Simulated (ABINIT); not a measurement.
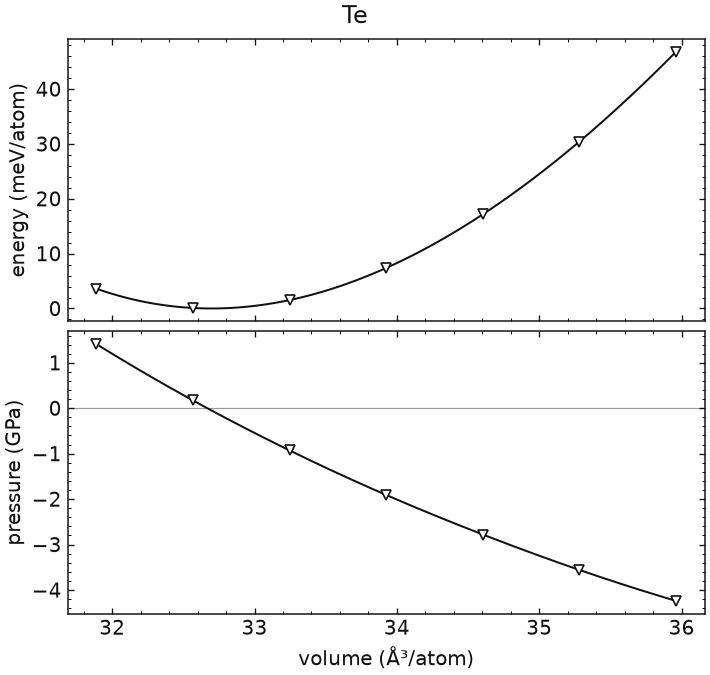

The picture above shows the energy and pressure against volume for Te, space group P3_121 (No. 152).

Cell as given: a = 4.454 Å, b = 4.454 Å, c = 5.924 Å, α = 90.00°, β = 90.00°, γ = 120.00°; 3 atoms.

Computed with ABINIT 10.8.3: plane-wave DFT, no spin polarisation; energies at scaled volumes of the given cell, shape and fractions fixed, counted from the fit's minimum, third-order Birch-Murnaghan fit. Level: LDA.

- k mesh: 7×7×5
- occupations: Fermi–Dirac
- smearing width: 0.05 eV
- potentials: JTH PAW LDA v2.0
- wave cutoff: 272.1 eV
- program settings: ecut fine grid 544.228 eV

The numbers behind the figure:

```csv
volume (Å³/atom),energy (meV/atom),pressure (GPa)
31.89,3.60,1.41
32.57,0.09,0.17
33.25,1.53,-0.93
33.93,7.40,-1.91
34.60,17.17,-2.78
35.28,30.43,-3.56
35.96,46.80,-4.24
```

Caveats: pressures at fixed basis lie under the slope of the energies; the atomic fractions, and in a volume scan the shape, are frozen while scaling, which makes layered, chain and framework solids too stiff.

Run time: the LDA equation of state behind this (3 atoms in its input) took 54 s of wall time on one thread of Arm Neoverse V2. The command was `abinit run.abi > log 2>&1`. The host was shared with other jobs, which can slow a run.
